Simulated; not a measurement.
# What a change does: single-point calculation on SnO$_{2}$

System: SnO$_{2}$ (P4₂/mnm, 6 atoms in the cell).
Method of run 1: DFT, r2SCAN, plane waves, PAW, no spin polarisation.

The structure derives from an entry of the Crystallography Open Database. Text and figures count atoms from 1; the logs count them from 0 in places.

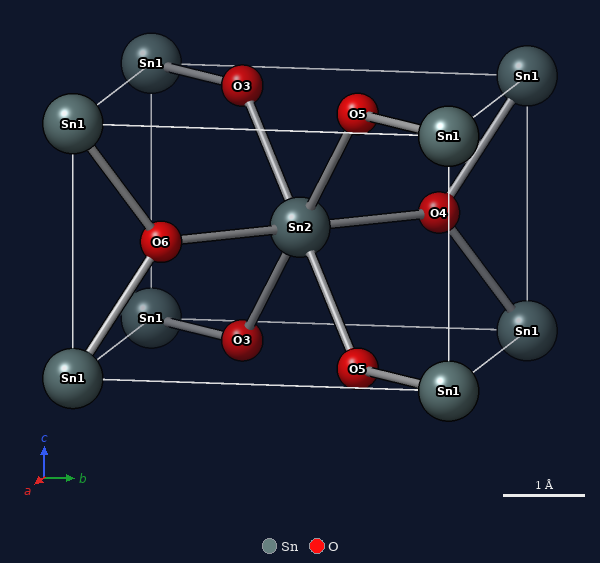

**Figure 1.** The input geometry (ball-and-stick view of the cell of the calculation, seen slightly off an axis; atoms are numbered from 1 in the order of the input). Near neighbours in the crystal (not all of them lie inside the picture): Sn has 6 O at 2.06 to 2.07 Å; O has 3 Sn at 2.06 to 2.07 Å.

**Input, run 1**
```yaml
crystal:
  lattice:
    - [4.7599425472, 0.0, 0.0]
    - [0.0, 4.7599425472, 0.0]
    - [0.0, 0.0, 3.2008135226]
  atoms:
    - { symbol: Sn, position: [0.0, 0.0, 0.0] }
    - { symbol: Sn, position: [0.5, 0.5, 0.5] }
    - { symbol: O, position: [0.3059109373, 0.3059109373, 0.0] }
    - { symbol: O, position: [0.1940890627, 0.8059109373, 0.5] }
    - { symbol: O, position: [0.6940890627, 0.6940890627, 0.0] }
    - { symbol: O, position: [0.8059109373, 0.1940890627, 0.5] }
basis:
  ecutwfc: 500
kpoints:
  mp_grid: { grid: [6, 6, 8] }
hamiltonian:
  xc: r2scan
scf:
  occupations: { method: gaussian, width: 0.02 }
  eigensolver: { kind: davidson }
output:
  forces: true
  eigenvalues: true
  stress: true
```

Command:
```bash
dft run input.yaml --threads 2 --pin off --max-ram 5120MiB --backend cpu --events-out ev --progress --plain --runs-dir out
```

Hardware: 2 threads of Arm Neoverse V1, 24 GiB of memory available, shared host.

**Output, shortened to warnings, some set-up lines, iterations and results (run 1)**
```
Basis set: ecut = 500 eV, 1867 PW (Γ), exchange–correlation on 144×144×96 points (64 copies of the dense FFT grid, shifted against one another)
Symmetry: 16 space group operations
k-points: 50 of 288
Initial density: superposition of atomic densities (neutral atoms: chi_scale 0, normalization atom), corrected by the library's trained network
[...]
SCF iter   1: F=—  HF=-14352.323340 eV  |F-HF|=—  |Δ(HF+E_count)|=         —  Δρ=1.03e-2  dr2=5.65e-2  dr2_τ=2.69e-1  ethr=1.77e-3  ⟨swp⟩=7.0  Hψ=7453  notcnv=0
SCF iter   2: F=—  HF=-14352.428678 eV  |F-HF|=—  |Δ(HF+E_count)|=   1.05e-1  Δρ=6.04e-3  dr2=1.49e-2  dr2_τ=9.90e-4  ethr=1.09e-4  ⟨swp⟩=5.1  Hψ=4544  notcnv=0  defer=109
SCF iter   3: F=—  HF=-14352.427854 eV  |F-HF|=—  |Δ(HF+E_count)|=   8.24e-4  Δρ=8.20e-4  dr2=3.44e-4  dr2_τ=6.96e-5  ethr=7.85e-7  ⟨swp⟩=4.2  Hψ=7242  notcnv=0  defer=1
SCF iter   4: F=—  HF=-14352.427947 eV  |F-HF|=—  |Δ(HF+E_count)|=   9.37e-5  Δρ=1.66e-4  dr2=1.71e-5  dr2_τ=1.11e-6  ethr=6.62e-7  ⟨swp⟩=3.0  Hψ=3004  notcnv=0
SCF iter   5: F=—  HF=-14352.427959 eV  |F-HF|=—  |Δ(HF+E_count)|=   1.14e-5  Δρ=7.24e-5  dr2=2.93e-6  dr2_τ=2.49e-7  ethr=3.28e-8  ⟨swp⟩=4.0  Hψ=4558  notcnv=0
SCF iter   6: F=—  HF=-14352.427958 eV  |F-HF|=—  |Δ(HF+E_count)|=   9.94e-7  Δρ=1.95e-5  dr2=1.74e-7  dr2_τ=8.29e-9  ethr=5.64e-9  ⟨swp⟩=3.4  Hψ=3985  notcnv=0
SCF iter   7: F=-14352.427958 eV  HF=-14352.427958 eV  |F-HF|=4.73e-9  |Δ(HF+E_count)|=   7.92e-8  Δρ=8.39e-6  dr2=3.37e-8  dr2_τ=3.17e-9  ethr=3.36e-10  ⟨swp⟩=3.2  Hψ=3527  …
SCF 1 converged in 7 iterations: F = -14352.427958 eV  dr2 = 3.37e-8
  Residual-converged pass: ⟨swp⟩=4.0  Hψ=3927  notcnv=0  max |occ|·‖R‖ = 6.6e-6 eV (tolerance 6.7e-6 eV)  dr2=3.34e-8  dr2_τ=3.07e-9  dr2_onsite=7.30e-9  max |Δocc| = 0.0e0
SCF converged after 7 iterations
Free energy (F): -14352.427958 eV
Harris-Foulkes:  -14352.427958 eV  (|F-HF|=4.73e-9)
Internal energy: -14352.427958 eV  (E = F + TS)
E sigma→0 (E₀):  -14352.427958 eV
Fermi energy:    9.764681 eV
--- Per-component energies (eV) ---
  E_band       = -164.946108
  E_kinetic    = 1085.741565
  E_local      = -2885.538934  (includes V_loc(G=0)·N_el)
  E_nonlocal   = 131.539287
  E_hartree    = 1502.077746
  E_xc         = -1035.811456
  E_vxc        = -622.679649  (∫ρ·V_xc dr)
  E_paw        = -8986.291708  (= ΣΔE_a)
  E_vpaw       = -917.473925  (= ΣTr[D̂ρ^β])
  E_aug_tail   = 0.003909  (compensation charges beyond the density's cutoff)
  E_vtau       = 39.296963  (kinetic-family band-sum trace: ∫τ·v_τ [+ j·A + Jᵃ·Aᵃ] dr)
  E_ewald      = -4165.491244
  E_core_change = 1.342876  (= ΣΔE_core)
  E_smearing   = -0.000000  (= −TS)
  E_closure    = -0.000000  (closes the sum)
  Σ components = -14352.427958   (vs F -14352.427958, Δ=0.00e0)
--- Forces (eV/Å), atoms counted from 1 ---
  atom   1  Sn     0.00000000    -0.00000000     0.00000000
  atom   2  Sn     0.00000000    -0.00000000    -0.00000000
  atom   3  O     -0.00001765    -0.00001765     0.00000000
  atom   4  O      0.00001765    -0.00001765    -0.00000000
  atom   5  O      0.00001765     0.00001765    -0.00000000
  atom   6  O     -0.00001765     0.00001765     0.00000000
  max |Σ_I F_I| component: 1.18e-29 eV/Å
--- Stress (GPa, compression-positive) ---
       -0.002497       0.000000       0.000000
        0.000000      -0.002497       0.000000
        0.000000       0.000000      -0.006390
  P = ⅓ Tr σ = -0.0038 GPa (-0.038 kbar)
```

The input of run 2 differs as follows (lines with − go, lines with + come):
```diff
-    - [4.7599425472, 0.0, 0.0]
-    - [0.0, 4.7599425472, 0.0]
-    - [0.0, 0.0, 3.2008135226]
+    - [4.8782073267, 0.0, 0.0]
+    - [0.0, 4.8782073267, 0.0]
+    - [0.0, 0.0, 3.2303468176]
-    - { symbol: O, position: [0.3059109373, 0.3059109373, 0.0] }
-    - { symbol: O, position: [0.1940890627, 0.8059109373, 0.5] }
-    - { symbol: O, position: [0.6940890627, 0.6940890627, 0.0] }
-    - { symbol: O, position: [0.8059109373, 0.1940890627, 0.5] }
+    - { symbol: O, position: [0.3074012396, 0.3074012396, 0.0] }
+    - { symbol: O, position: [0.1925987604, 0.8074012396, 0.5] }
+    - { symbol: O, position: [0.6925987604, 0.6925987604, 0.0] }
+    - { symbol: O, position: [0.8074012396, 0.1925987604, 0.5] }
-  xc: r2scan
+  xc: pbesol
-  eigensolver: { kind: davidson }
```

Predict how the results change.

The total energies belong to different methods, so their difference says nothing on which is more stable or more accurate. The gap on the mesh goes from 1.77 to 0.46 eV. The pressure goes from 0.00 to −8.15 GPa. The volume per atom goes from 12.09 to 12.81 Å³. The functional changes from r2SCAN to PBEsol. The SCF takes 6 iterations against 7. The plane waves at Γ go from 1867 to 1947. On the same kind of shared host run 2 took about 0.41 times as long.

**Output, shortened to warnings, some set-up lines, iterations and results (run 2)**
```
Basis set: ecut = 500 eV, 1947 PW (Γ), exchange–correlation on 72×72×48 points (8 copies of the dense FFT grid, shifted against one another)
Symmetry: 16 space group operations
k-points: 50 of 288
Initial density: superposition of atomic densities (neutral atoms: chi_scale 0, normalization atom), corrected by the library's trained network
[...]
SCF iter   1: F=—  HF=-14143.044025 eV  |F-HF|=—  |Δ(HF+E_count)|=         —  Δρ=1.59e-2  dr2=1.60e-1  ethr=1.77e-3  ⟨swp⟩=6.4  Hψ=7159  notcnv=0  defer=1
SCF iter   2: F=—  HF=-14143.000108 eV  |F-HF|=—  |Δ(HF+E_count)|=   4.39e-2  Δρ=2.85e-3  dr2=2.57e-3  ethr=3.08e-4  ⟨swp⟩=2.1  Hψ=2686  notcnv=0  defer=90
SCF iter   3: F=—  HF=-14142.999597 eV  |F-HF|=—  |Δ(HF+E_count)|=   5.11e-4  Δρ=1.24e-3  dr2=7.34e-4  ethr=4.95e-6  ⟨swp⟩=2.1  Hψ=2964  notcnv=0  defer=40
SCF iter   4: F=—  HF=-14142.999639 eV  |F-HF|=—  |Δ(HF+E_count)|=   4.20e-5  Δρ=3.87e-4  dr2=9.90e-5  ethr=1.41e-6  ⟨swp⟩=2.0  Hψ=2190  notcnv=0  defer=40
SCF iter   5: F=—  HF=-14142.999511 eV  |F-HF|=—  |Δ(HF+E_count)|=   1.28e-4  Δρ=5.65e-5  dr2=3.18e-6  ethr=1.90e-7  ⟨swp⟩=2.6  Hψ=2848  notcnv=0  defer=40
SCF iter   6: F=-14142.999514 eV  HF=-14142.999514 eV  |F-HF|=3.24e-8  |Δ(HF+E_count)|=   2.88e-6  Δρ=6.83e-6  dr2=5.06e-8  ethr=1.92e-10  ⟨swp⟩=8.1  Hψ=7758  notcnv=0
SCF 1 converged in 6 iterations: F = -14142.999514 eV  dr2 = 5.06e-8
SCF converged after 6 iterations
Free energy (F): -14142.999514 eV
Harris-Foulkes:  -14142.999514 eV  (|F-HF|=3.24e-8)
Internal energy: -14142.999514 eV  (E = F + TS)
E sigma→0 (E₀):  -14142.999514 eV
Fermi energy:    8.573075 eV
--- Per-component energies (eV) ---
  E_band       = -174.425198
  E_kinetic    = 1072.438207
  E_local      = -3010.147432  (includes V_loc(G=0)·N_el)
  E_nonlocal   = 138.754457
  E_hartree    = 1534.896501
  E_xc         = -1041.797407
  E_vxc        = -559.141230  (∫ρ·V_xc dr)
  E_paw        = -8761.561074  (= ΣΔE_a)
  E_vpaw       = -886.134597  (= ΣTr[D̂ρ^β])
  E_aug_tail   = 0.003918  (compensation charges beyond the density's cutoff)
  E_ewald      = -4076.297516
  E_core_change = 0.710831  (= ΣΔE_core)
  E_smearing   = -0.000000  (= −TS)
  E_closure    = -0.000000  (closes the sum)
  Σ components = -14142.999514   (vs F -14142.999514, Δ=0.00e0)
--- Forces (eV/Å), atoms counted from 1 ---
  atom   1  Sn     0.00000000    -0.00000000     0.00000000
  atom   2  Sn     0.00000000    -0.00000000    -0.00000000
  atom   3  O      0.01077053     0.01077053     0.00000000
  atom   4  O     -0.01077053     0.01077053    -0.00000000
  atom   5  O     -0.01077053    -0.01077053    -0.00000000
  atom   6  O      0.01077053    -0.01077053     0.00000000
  max |Σ_I F_I| component: 5.20e-18 eV/Å
--- Stress (GPa, compression-positive) ---
       -8.317823       0.000000       0.000000
        0.000000      -8.317823       0.000000
        0.000000       0.000000      -7.814270
  P = ⅓ Tr σ = -8.1500 GPa (-81.500 kbar)
```

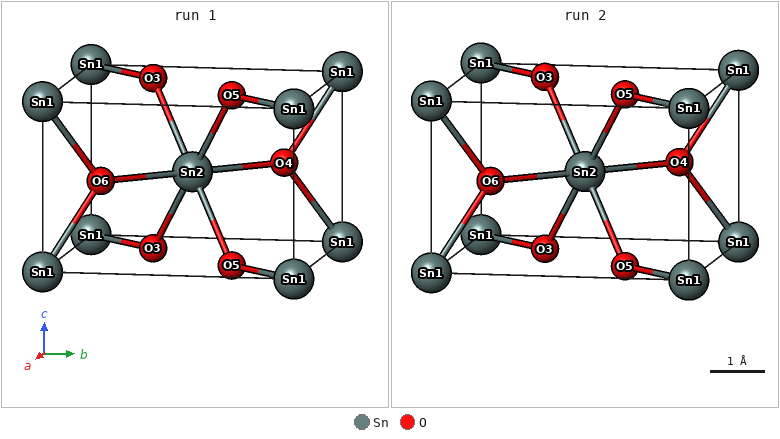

**Figure 2.** The two input geometries at one scale (ball-and-stick view of the cell of the calculation, seen slightly off an axis). The largest moves relative to the cell, 0.010 Å, are those of O3, O4, O5 and O6. Sn stays in place. (The mean shift of all atoms is removed.) The drawn cell changes as follows: a = b 4.760 → 4.878 Å (+2.5 %), c 3.201 → 3.230 Å (+0.9 %); the volume changes by +6.0 %. Among the contacts that change: Sn1–O3 2.059 → 2.121 Å, Sn1–O4 2.066 → 2.091 Å.

**The two runs side by side**

| quantity | run 1 | run 2 |
| --- | --- | --- |
| outcome | converged | converged |
| free energy per atom (eV) | −2392.0713 | −2357.1666 |
| gap on the mesh (eV) | 1.77 | 0.46 |
| pressure (GPa) | 0.00 | −8.15 |
| volume per atom (Å³) | 12.09 | 12.81 |
| largest force (eV/Å) | 0.000 | 0.015 |
| SCF iterations | 7 | 6 |
| irreducible k-points | 50 | 50 |
| plane waves at Γ | 1867 | 1947 |
| wall time (shared host) | 11 s | 4.6 s |

For run 2: The cell is under a tension of 8.1 GPa at this level, so it is not at its volume of zero pressure.
